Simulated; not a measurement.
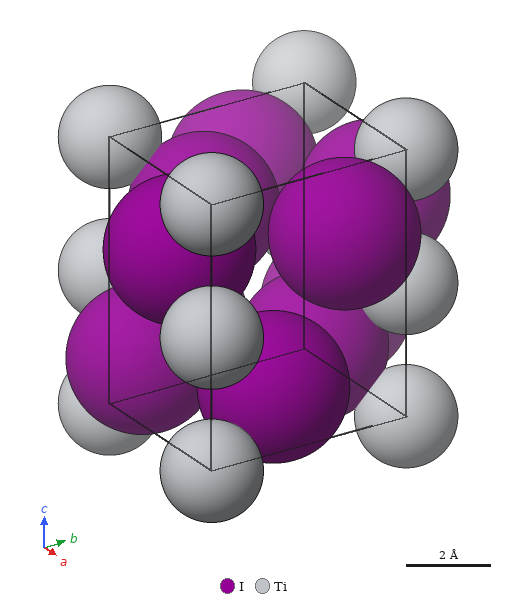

Crystal structure, space-filling style, seen slightly off an axis. Lines trace the edges of the conventional unit cell. Cell: a = 7.21 Å, b = 7.21 Å, c = 6.57 Å, α = 90.00°, β = 90.00°, γ = 120.00°.

The structure is a structure as deposited in the Crystallography Open Database, scaled to 102.8 % of the listed volume; no relaxation was done. It was the input of a calculation with the program.

Q: Characterise what is shown.

A: The formula is TiI3. The atoms follow space group P6_3/mcm (No. 193); the Bravais lattice is primitive hexagonal. Cell content 2 Ti, 6 I; Z = 2. Each I atom has two Ti in a bent arrangement at about 2.8 Å around it. Ti bonds to six I in an octahedral arrangement at about 2.8 Å. Some metal-metal contacts may not be counted.

Computational set-up: unnamed code, DFT, PAW plane waves, r2SCAN, 500 eV cutoff, a 6×6×5 k-point mesh, Fermi-Dirac smearing of 0.1 eV, no spin polarisation.

Q: Is it conducting or gapped at this level?

A: No gap: in this calculation bands cross the Fermi level.

Q: What does a Bader analysis give?

A: Ti +1.57 e; I -0.52 e.

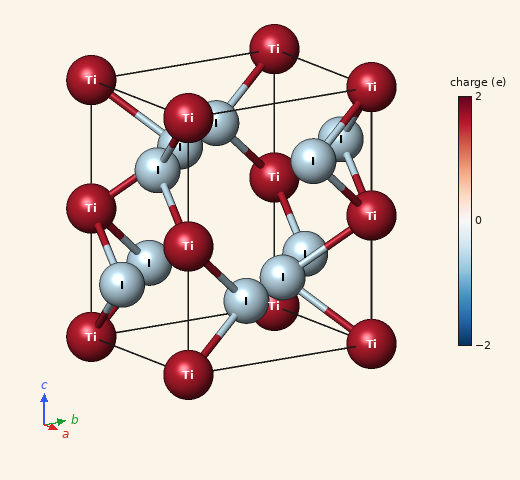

The atoms coloured by those charges. The run's cell of 8 atoms is drawn.

Q: Is this the optimised geometry for these settings?

A: No. The largest force is 0.23 eV/Å, on I. The pressure is -0.7 GPa, so the cell would contract. The stress isn't hydrostatic: its largest component is 1.5 GPa in size.

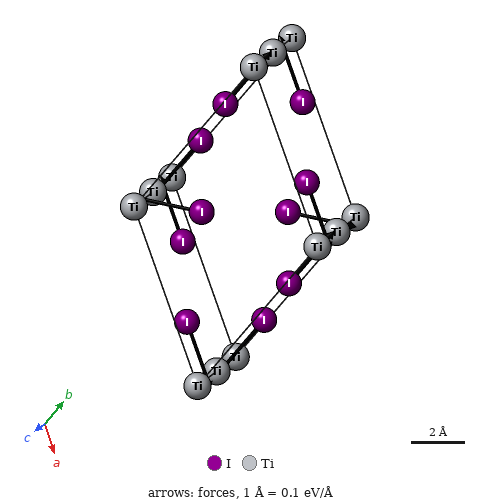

The forces as arrows. The run's cell of 8 atoms is drawn.

The run behind this (8 atoms in its input) needed 2.8 min on one thread (processor not recorded). The program was a development build.
